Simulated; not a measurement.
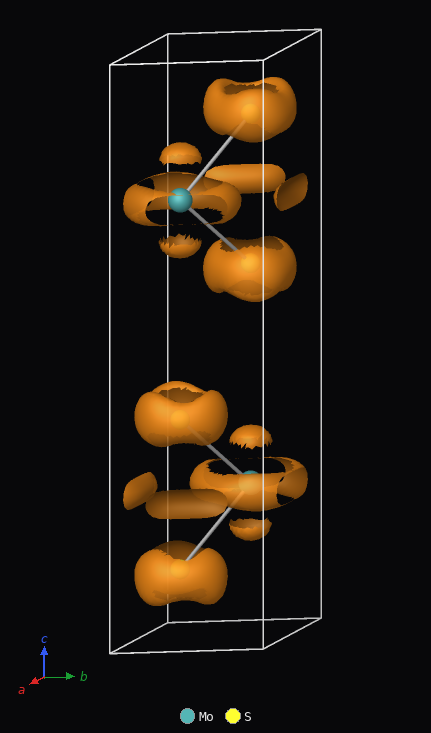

Figure 1: MoS2. Where the extra electron sits when 0.2 electron is added to the 6-atom cell of the calculation (uniform compensating background, atoms fixed); the change of density for each carrier, counted positive where the carrier is: orange surfaces at +0.015, none at −0.015 1/Å³, in the conventional cell seen slightly off an axis (the regions close to the nuclei are left out). Cores are masked to 1.0 Å (Mo) and 0.7 Å (S).

Space group P6_3/mmc; not relaxed (largest force 0.3 eV/Å); the calculation finds a residual pressure of about −3 GPa at this fixed cell.

Method: DFT PBEsol, scalar-relativistic, plane waves, PAW.

The plotted fields are those of the smooth pseudo-waves, so they aren't physical inside the PAW spheres.

Q: Describe the change of density.

A: Summed over atomic cells sized by the Bader volumes, the added electron divides as S about 75 % and Mo about 25 %; these cells fill 25 % (Mo) and 75 % (S) of the volume.
Over the whole cell, outside the cores, it is densest at the edge of the masked core of Mo.
The counter-flow of charge adds up to under 0.1 e for each carrier.
These are shares of the net change, screening included; the states that take the carrier can be more concentrated.

Run times: 17 s (electron) and 18 s (base cell), on 2 threads of Intel(R) Xeon(R) 6975P-C (Granite Rapids) (shared host).
